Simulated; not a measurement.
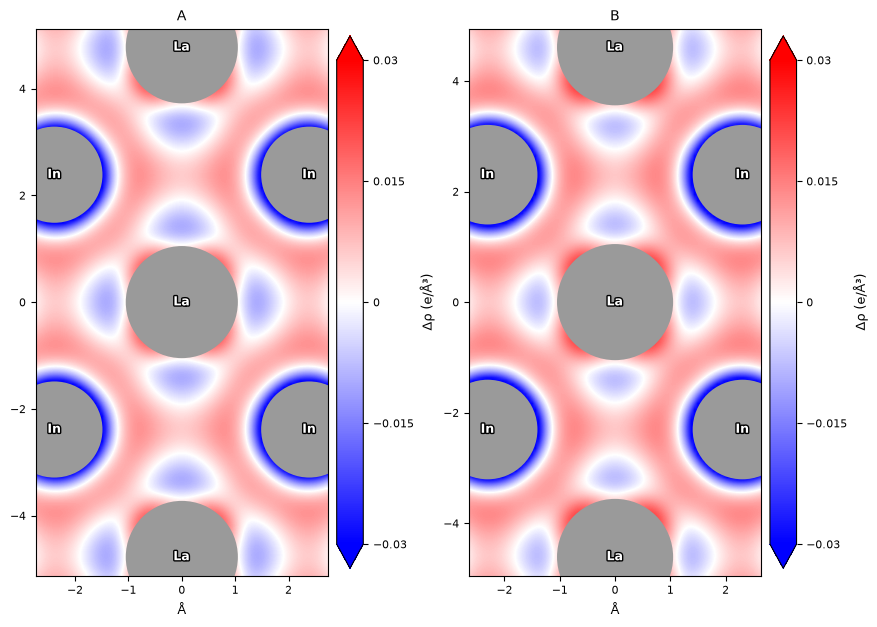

LaIn3: deformation density on the (001) plane of the conventional cell at two volumes, with the same fractional coordinates and one colour scale. Grey discs cover the cores. Panel B has 90 % of the volume of panel A.

Space group Pm-3m. The cell comes from a database of computed structures, not from a measurement.

The calculation used DFT PBE, scalar-relativistic, plane waves, PAW.

Q: What changes between the database cell and the scaled one?

A: From A to B, In–La goes from 3.38 to 3.26 Å, and Δρ at its midpoint from +0.008 to +0.011 e/Å³.
- The pressure is 0.7 GPa in A and 8.0 GPa in B.
- The rearranged charge is 0.17 e an atom in A and 0.18 e in B.

Run times: of two timed runs behind this (inputs of 4 atoms), the shorter took 29 s of wall time and the longer 31 s, on one thread of Arm Neoverse N1. The hosts were shared, and the program was a development build.
